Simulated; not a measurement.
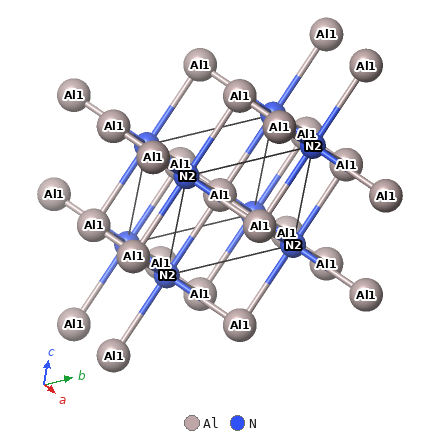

The system is AlN (Fm-3m, No. 225; 2 atoms in the cell); the picture shows the reference structure. 
- The energy is mapped over two homogeneous strains (x, y and z along the cube axes).
- The first coordinate is: engineering shear strain xz; the second: engineering shear strain yz.
- Nothing is relaxed (symmetry fixes all fractional coordinates).
- Grid: 9 × 9 points; 15 points were computed and 66 follow by symmetry.
- Points are written as (first, second).
- Energies: meV/atom, counted from the lowest grid point.
- Theory: DFT PBEsol, scalar-relativistic, plane waves, PAW. Settings: cutoff 520 eV, k-mesh 10×10×10, gaussian smearing 0.05 eV, no spin polarisation.

Its coordinates:

```xyz
2
Lattice="0.0000 2.0223 2.0223 2.0223 0.0000 2.0223 2.0223 2.0223 0.0000" Properties=species:S:1:pos:R:3 pbc="T T T"
Al    2.0223    2.0223    2.0223
N     0.0000    0.0000    0.0000
```

The input of one point:

```yaml
crystal:
  lattice:
    - [0.0, 2.022272033, 2.022272033]
    - [2.022272033, 0.0, 2.022272033]
    - [2.022272033, 2.022272033, 0.0]
  atoms:
    - { symbol: Al, position: [0.5, 0.5, 0.5] }
    - { symbol: "N", position: [0.0, 0.0, 0.0] }
basis:
  ecutwfc: 520.0
kpoints:
  mp_grid: { grid: [10, 10, 10] }
hamiltonian:
  xc: pbesol
  pseudopotentials: { kind: paw, paw: { folder: soft_1 } }
scf:
  occupations: { method: gaussian, width: 0.05 }
output:
  forces: true
  stress: true
  eigenvalues: true
```

Range: engineering shear strain xz from −8 to 8 %; engineering shear strain yz from −8 to 8 %.

What will the energy surface look like?

Answer. The lowest grid point is at (0 %, 0 %). No other kind of well shows on this grid. The highest grid point, (−8 %, −8 %), lies 103 meV/atom above the lowest. Round the minimum the contours are nearly round: the two directions are equally stiff and uncoupled. The gap on the k-mesh is 4.5 eV at the lowest point and runs from 2.8 to 4.5 eV over the map.

| second ↓, first → | −8 | −6 | −4 | −2 | 0 | 2 | 4 | 6 | 8 |
| --- | --- | --- | --- | --- | --- | --- | --- | --- | --- |
| 8 | 103 | 81 | 65 | 55 | 52 | 55 | 65 | 81 | 103 |
| 6 | 81 | 58 | 42 | 32 | 29 | 32 | 42 | 58 | 81 |
| 4 | 65 | 42 | 26 | 16 | 13 | 16 | 26 | 42 | 65 |
| 2 | 55 | 32 | 16 | 6 | 3 | 6 | 16 | 32 | 55 |
| 0 | 52 | 29 | 13 | 3 | 0 | 3 | 13 | 29 | 52 |
| −2 | 55 | 32 | 16 | 6 | 3 | 6 | 16 | 32 | 55 |
| −4 | 65 | 42 | 26 | 16 | 13 | 16 | 26 | 42 | 65 |
| −6 | 81 | 58 | 42 | 32 | 29 | 32 | 42 | 58 | 81 |
| −8 | 103 | 81 | 65 | 55 | 52 | 55 | 65 | 81 | 103 |

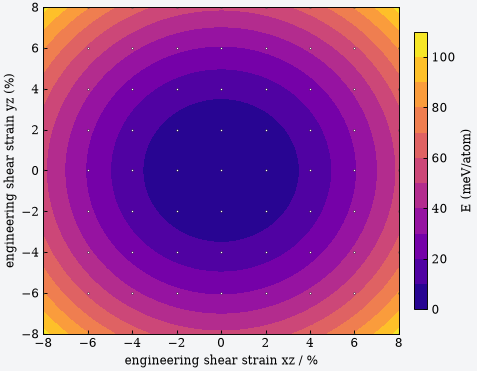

Drawn: filled contours, dots at the grid points. Between grid points the surface is interpolated.

Time for the 15 points that were run: 62 s on 1 thread of Intel(R) Xeon(R) Platinum 8259CL CPU @ 2.50GHz (Skylake/Cascade Lake) (shared host).
